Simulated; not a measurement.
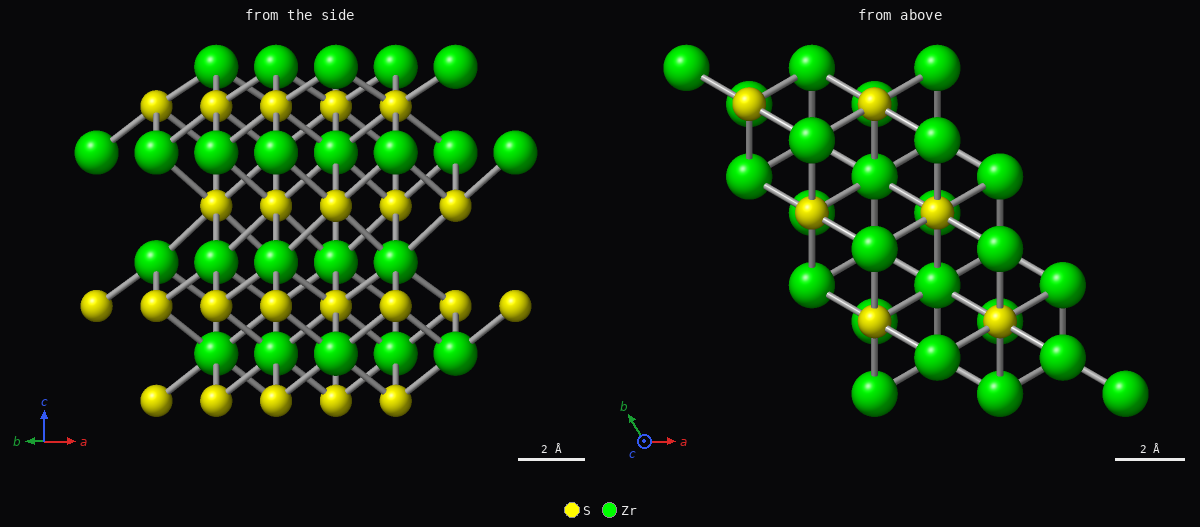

A ball-and-stick picture of a periodic slab, seen from the side and from above. The surface normal points up in side views; the vacuum is left out. 2×3 cells are drawn in the plane, with atoms at the edges repeated.

The cell holds 4 Zr, 4 S. The slab was cut from bulk ZrS (Fm-3m).

Question: Give the termination of both faces.

Answer: The top face ends in Zr, the bottom face in S. The faces differ, so the slab can carry a dipole.

Question: Read the thickness off the scale bar.

Answer: About 10 Å from the lowest to the highest atom.

Question: Count the planes and say what each contains, starting at the top.

Answer: Eight planes: Zr / S / Zr / S / Zr / S / Zr / S.

Question: Along which plane was the crystal cut?

Answer: (1 1 1).

Setup: DFT PBEsol, scalar-relativistic, plane waves, PAW; plane waves up to 420 eV, a 12×12×1 k-point grid, Gaussian smearing of 0.1 eV, no spin polarisation.

Question: Work functions?

Answer: 4.11 eV at the top and 5.46 eV at the bottom.

The model was built from a structure based on an entry of the Crystallography Open Database, from which, or from its relaxed cell, a slab was cut. The atoms were relaxed in a fixed cell with DFT PBEsol, scalar-relativistic, plane waves, PAW.

Cost: the PBEsol relaxation behind this (8 atoms in its input) took 2.4 min of wall time on one thread (processor not recorded). The program was a development build.
